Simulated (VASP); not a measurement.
```
Cd Se
1.0
     5.74792    0.00000    0.00000
     0.00000    5.74792    0.00000
     0.00000    0.00000    5.74792
Cd Se
4 4
Cartesian
  0.0000 0.0000 0.0000
  2.8740 2.8740 0.0000
  2.8740 0.0000 2.8740
  0.0000 2.8740 2.8740
  2.8740 0.0000 0.0000
  0.0000 2.8740 0.0000
  0.0000 0.0000 2.8740
  2.8740 2.8740 2.8740
```

Space group Fm-3m; a cell that goes back to a database of computed crystals (as listed there, or changed since), not necessarily the ambient phase; computed pressure about −5 GPa in this cell.

Method: Kohn-Sham DFT of a periodic cell, LDA, VASP PAW LDA potentials, recommended in VASP 6.6.1.

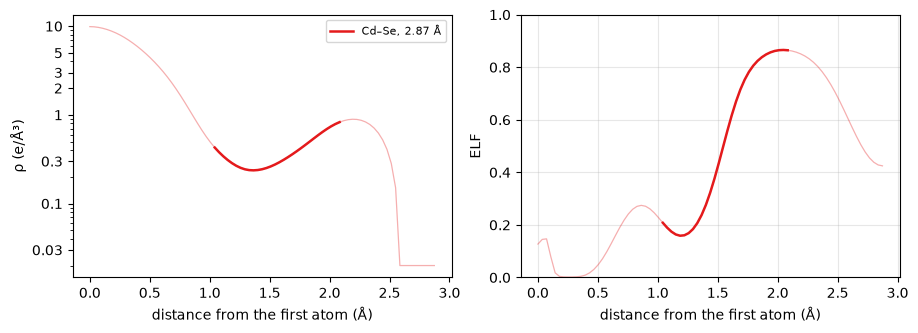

CdSe. Valence pseudo-density and ELF along straight lines between neighbouring atoms. Thin, pale parts lie inside the atomic spheres.

Core electrons are frozen (PAW), and the valence fields are smoothed inside the atomic spheres.

Question: What can be read from the curves?

Answer: Cd–Se (2.87 Å): ρ at the midpoint is about 0.24 e/Å³; the ELF is about 0.30 at the midpoint and 0.15 at its lowest between the atoms.

The LDA single point behind this (2 atoms in its input) needed 18 s (wall time) on one MPI rank of Intel Xeon Platinum 8559C (Emerald Rapids). Command: `mpirun -np 1 vasp_std > vasp.out`. The host was shared, so the time is rough.
